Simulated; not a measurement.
## Electronic structure of Nb4GaSe8 in real space

Input

```
crystal:
  lattice:
    - [0.0, 5.21, 5.21]
    - [5.21, 0.0, 5.21]
    - [5.21, 5.21, 0.0]
  atoms:
    - { symbol: Nb, position: [0.3969, 0.3969, 0.3969] }
    - { symbol: Nb, position: [0.8093, 0.3969, 0.3969] }
    - { symbol: Nb, position: [0.3969, 0.3969, 0.8093] }
    - { symbol: Nb, position: [0.3969, 0.8093, 0.3969] }
    - { symbol: Ga, position: [0.0, 0.0, 0.0] }
    - { symbol: Se, position: [0.6357, 0.6357, 0.6357] }
    - { symbol: Se, position: [0.0929, 0.6357, 0.6357] }
    - { symbol: Se, position: [0.6357, 0.6357, 0.0929] }
    - { symbol: Se, position: [0.6357, 0.0929, 0.6357] }
    - { symbol: Se, position: [0.1344, 0.1344, 0.1344] }
    - { symbol: Se, position: [0.5968, 0.1344, 0.1344] }
    - { symbol: Se, position: [0.1344, 0.1344, 0.5968] }
    - { symbol: Se, position: [0.1344, 0.5968, 0.1344] }
basis:
  ecutwfc: 420
kpoints:
  mp_grid: { grid: [6, 6, 6] }
hamiltonian:
  xc: pbe
scf:
  occupations: { method: gaussian, width: 0.1 }
output:
  forces: true
  stress: true
  eigenvalues: true
  write_density: true
  write_potential: true
  elf: true
  volumetric_format: npy
relax:
  adjacent_minimum: "off"
  f_tol: 0.005
  max_steps: 80
  cell: { stress_tol: 0.05 }
```

Command:

```sh
dft run input.yaml --threads 4 --pin off --max-ram 10240MiB --backend cpu --events-out ev --progress --plain --runs-dir out
```

Below, planes, directions and counts refer to the conventional cell (a = 10.54 Å, b = 10.54 Å, c = 10.54 Å, α = 90.00°, β = 90.00°, γ = 90.00°).

The fields are those of the relaxed geometry.

Space group F-43m; computed without spin polarisation.

Theory: DFT PBE, scalar-relativistic, plane waves, PAW.

The density is the valence pseudo-density of a PAW calculation; it isn't the true density close to the nuclei.

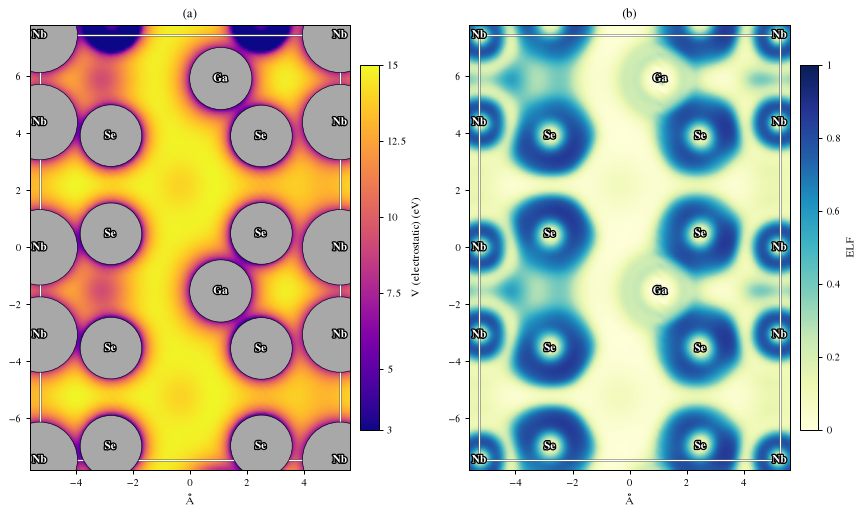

Figure 1. (a) electrostatic potential (local pseudopotential plus Hartree) felt by an electron; (b) ELF on the (011) plane of the conventional cell. Grey discs cover the atomic cores in the potential map.

Question: What do the fields say about this system?

Answer:
- The plane passes through Nb, Ga and Se nuclei.
- Ga–Se (2.47 Å): the ELF is about 0.70 at the midpoint.
- Nb–Se (2.54 Å): the ELF is about 0.40 at the midpoint.
- Nb–Se (2.80 Å): the ELF is about 0.45 at the midpoint.
- The features right at Nb and Ga lie inside the PAW spheres, where the map follows smoothed inner orbitals and isn't to be read closely.
- Outside the cores the potential energy rises away from the atoms and is highest about 2.1 Å from the nearest atoms; its zero is arbitrary.

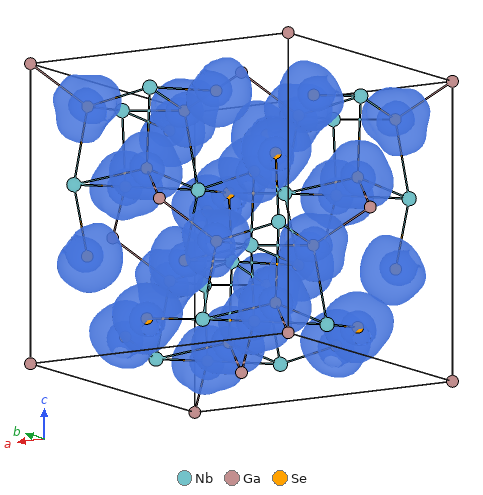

Figure 2. Isosurface of the electron localisation function at 0.7 (blue), seen at an oblique angle. Only the valence region is drawn (cores and ρ < 0.01 e/Å³ removed). Sticks mark near contacts.

Question: What do the ELF domains correspond to?

Answer: At this value the surface marks out 32 regions wrapped around Se (the valence shell of each), counted in one cell of 52 atoms. Regions shared between cells count once.

Question: Does the calculation make it a metal, or give it a gap?

Answer: It has no gap at the Fermi level in this calculation; for some compounds with open d or f shells that is a failure of the functional, or of the magnetic order tried, and not a property.

Timing: the PBE cell relaxation behind this (13 atoms in its input) took 79 s of wall time on 4 threads of Intel Xeon Platinum 8488C (Sapphire Rapids), with a peak memory of 1.3 GiB. The host was shared, and the program was a development build.
